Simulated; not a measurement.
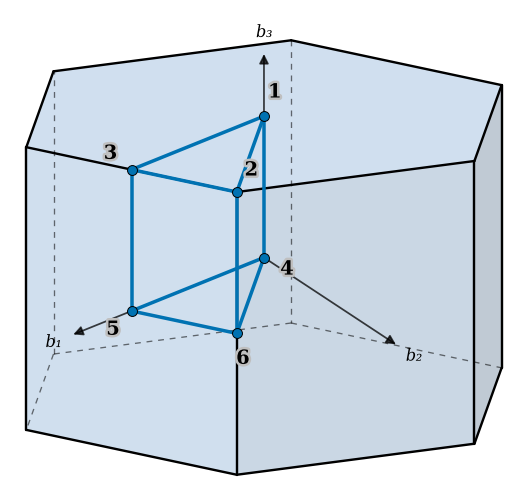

For Te₂Pt, the geometry relaxed with the program, DFT PBE, scalar-relativistic, plane waves, PAW: the first Brillouin zone of a primitive hexagonal lattice (hP; extended symbol hP2) is drawn with its special points numbered. Geometry calculated from the standardised cell; symmetry tolerance 0.002 Å.

a = 4.088 Å, b = 4.088 Å, c = 5.395 Å, α = 90.00°, β = 90.00°, γ = 120.00°.

Labels and path follow the convention of Hinuma et al. (2017), as computed by seekpath; the arrows show the directions of the reciprocal primitive vectors b₁, b₂, b₃, in which coordinates are given.

### Give the label and coordinates of each numbered point.

```tsv
no.	label	coordinates
1	A	(0, 0, 1/2)
2	H	(1/3, 1/3, 1/2)
3	L	(1/2, 0, 1/2)
4	Γ	(0, 0, 0)
5	M	(1/2, 0, 0)
6	K	(1/3, 1/3, 0)
```

The PBE cell relaxation behind this (3 atoms in its input) took 54 s (wall time) on one thread (processor not recorded). The program was a development build.
